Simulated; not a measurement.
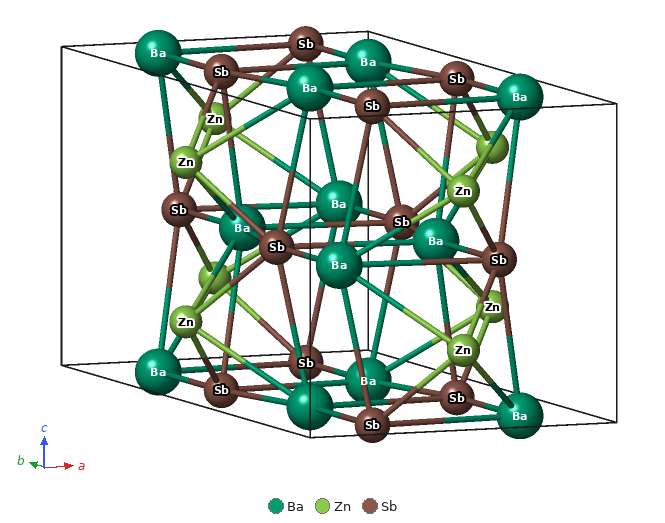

Crystal structure, ball-and-stick style, seen slightly off an axis. The conventional unit cell is drawn as a box.

Unit-cell dimensions: a = 7.14 Å, b = 14.03 Å, c = 6.91 Å, α = 90.00°, β = 90.00°, γ = 90.00°.

Bond cut-offs: Ba–Sb up to 4.44 Å, Ba–Zn up to 3.82 Å, Sb–Zn up to 3.39 Å (cut-off distances).

The composition is Ba₂ZnSb₂.

> Which of the Bravais lattices applies?

Body-centred orthorhombic.

> What space-group symmetry does the structure have?

Ibam (No. 72), with Ba on 8j, Zn on 4b and Sb on 8j.

> How do the bonded atoms link up through the crystal?

With all bonds counted the structure is a three-dimensional framework. Leaving out the bonds to Ba, what remains is ZnSb2 chains along [001].

Provenance: a structure listed in the Materials Project. This is the structure after a relaxation with the program, DFT, PBEsol, plane waves, PAW.

Timing: the PBEsol relaxation behind this (10 atoms in its input) took 24 s of wall time on 4 threads of Arm Neoverse V2, with a peak memory of 1.3 GiB. The host was shared, so the time is rough. The program was a development build.
